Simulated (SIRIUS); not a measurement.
System: TlBiSe₂, space group R-3m (No. 166).

Starting cell:
```xyz
4
Lattice="2.1412 1.2362 7.5850 -2.1412 1.2362 7.5850 0.0000 -2.4724 7.5850" Properties=species:S:1:pos:R:3 pbc="T T T"
Bi    0.0000    0.0000    0.0000
Tl    0.0000    0.0000   11.3775
Se    0.0000    0.0000    5.9435
Se    0.0000    0.0000   16.8114
```

Calculation (SIRIUS 7.12.0): all-electron LAPW DFT, no spin polarisation; energies at scaled volumes of the given cell, shape and fractions fixed, counted from the fit's minimum, third-order Birch-Murnaghan fit. Level: PBEsol.

- k mesh: 7×7×7
- occupations: Fermi–Dirac
- smearing width: 0.05 eV
- potentials: all electron FP LAPW
- program settings: basis apw+lo standard, gk cutoff 3.5 1/bohr, pw cutoff 20 1/bohr

Describe the result: the energy against volume. The volume takes the values 28.31, 28.91, 29.51, 30.12, 30.72, 31.32, 31.92 Å³/atom.

A third-order Birch–Murnaghan fit gives V0 = 29.10 Å³/atom, B0 = 50.9 GPa and B′ = 4.4. The energy is 3.62 meV/atom at volume 28.31 Å³/atom and 36.72 meV/atom at 31.92 Å³/atom; the lowest computed point is at volume 28.91 Å³/atom (0.25 meV/atom), and no other minimum shows.

```json
{"volume (Å³/atom)": "28.31", "energy (meV/atom)": "3.62"}
{"volume (Å³/atom)": "28.91", "energy (meV/atom)": "0.25"}
{"volume (Å³/atom)": "29.51", "energy (meV/atom)": "0.85"}
{"volume (Å³/atom)": "30.12", "energy (meV/atom)": "5.22"}
{"volume (Å³/atom)": "30.72", "energy (meV/atom)": "12.95"}
{"volume (Å³/atom)": "31.32", "energy (meV/atom)": "23.45"}
{"volume (Å³/atom)": "31.92", "energy (meV/atom)": "36.72"}
```

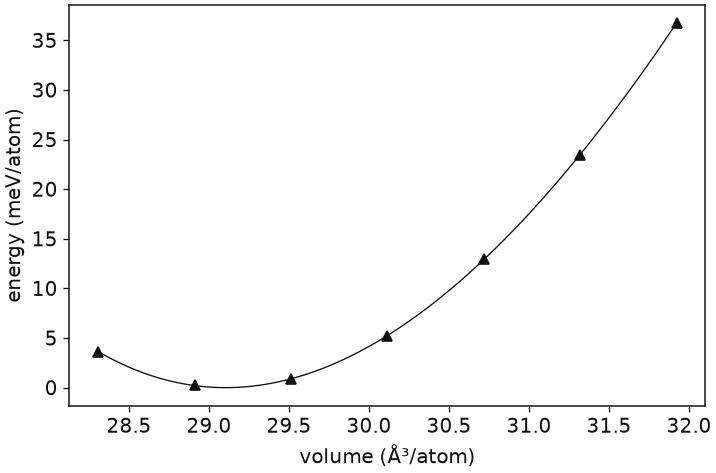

Keep in mind: spin-orbit coupling left out, heavy elements; shape and atomic fractions are frozen while scaling, which makes layered, chain and framework solids too stiff.

Time and hardware: the PBEsol equation of state behind this (4 atoms in its input) needed 85 min of wall time on 2 threads of Intel Xeon at 2.5 GHz (Skylake/Cascade Lake). The host was shared, so the time is rough.
